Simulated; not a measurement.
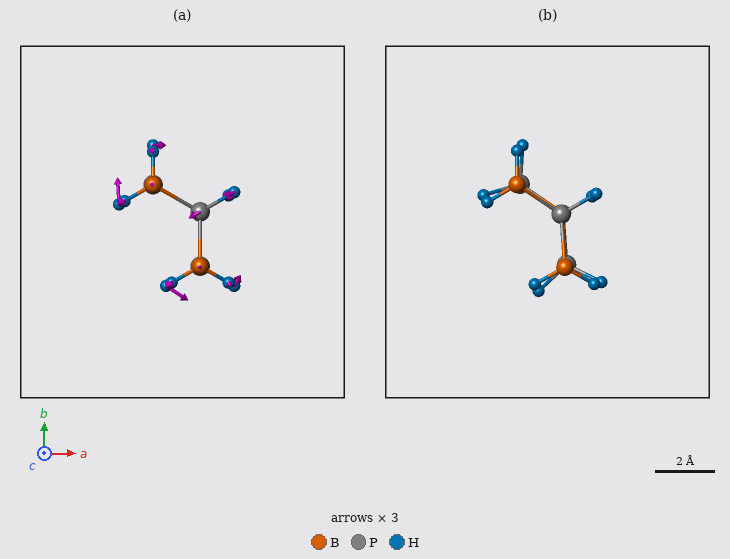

The structure of a wire of composition B3P3H10 before (left) and after (right) a relaxation, at one scale. The purple arrows give the displacements (the part carried along by the change of the cell is left out), 3 times their true length.

A ball-and-stick model of the cell of the calculation, with the vacuum cut short, seen along the c axis.

Theory: DFT PBE, scalar-relativistic, plane waves, PAW; settings changed.

Input file:
```yaml
crystal:
  lattice:
    - [12.9, 0.0, 0.0]
    - [0.0, 14.1, 0.0]
    - [0.0, 0.0, 5.3056159552]
  atoms:
    - { symbol: B, position: [0.5620105334, 0.5090747076, 0.5003791147] }
    - { symbol: B, position: [0.5620105334, 0.3780553612, 0.0003791147] }
    - { symbol: B, position: [0.4379894666, 0.5745843807, 0.0003791147] }
    - { symbol: P, position: [0.5620105334, 0.5090747076, 0.8746208853] }
    - { symbol: P, position: [0.5620105334, 0.3780553612, 0.3746208853] }
    - { symbol: P, position: [0.4379894666, 0.5745843807, 0.3746208853] }
    - { symbol: H, position: [0.6371490655, 0.5487639379, 0.4241881174] }
    - { symbol: H, position: [0.4868720012, 0.3383661309, 0.9241881174] }
    - { symbol: H, position: [0.6371490655, 0.3383661309, 0.9241881174] }
    - { symbol: H, position: [0.3628509345, 0.5348951504, 0.9241881174] }
    - { symbol: H, position: [0.4379894666, 0.6539628414, 0.9241881174] }
    - { symbol: H, position: [0.6516716389, 0.5564349656, 0.9655378737] }
    - { symbol: H, position: [0.4723494278, 0.3306951032, 0.4655378737] }
    - { symbol: H, position: [0.6516716389, 0.3306951032, 0.4655378737] }
    - { symbol: H, position: [0.3483283611, 0.5272241227, 0.4655378737] }
    - { symbol: H, position: [0.4379894666, 0.6693048968, 0.4655378737] }
basis:
  ecutwfc: "51.4 Ry"
kpoints:
  mp_grid: { grid: [1, 1, 6] }
hamiltonian:
  xc: pbe
scf:
  occupations: { method: tetrahedron_uncorrected }
output:
  forces: true
  eigenvalues: true
  stress: true
relax:
  adjacent_minimum: "off"
  f_tol: 0.02
  max_steps: 45
  cell: { fix: [a, b, alpha, beta, gamma], stress_tol: 0.03 }
```

Command:
```bash
dft run input.yaml --threads 4 --pin off --max-ram 11264MiB --backend cpu --events-out ev --progress --plain --runs-dir out
```

**Describe what moved and what it gained.**

The energy falls by 0.374 eV per cell of the calculation in 7 accepted moves (8 points after the start). The largest force component goes from 1.2 to 0.015 eV/Å. At 1 point the geometry stayed and the basis and grid were re-selected for the new cell (energy shift of 0.2 meV per cell of the calculation at most each time). H15 moves most relative to the structure's centre: 0.31 Å. By element the largest moves are H 0.31 Å, P 0.16 Å, B 0.12 Å. Along the periodic axis the drawn cell goes c 5.306 → 5.496 Å (+3.6 %). Among the contacts that change: B2–P5 1.986 → 1.957 Å, B1–H7 1.190 → 1.213 Å, B1–P5 1.964 → 1.946 Å, B1–P4 1.986 → 1.970 Å. Bond angles that change, for instance: H13–P5–H14 109.1° → 99.0°, B1–P5–B2 109.9° → 118.1°, B1–P4–H12 109.9° → 102.8°. The run took 97 s on 4 threads of Arm Neoverse V1 (shared host), peak memory 2 GiB.
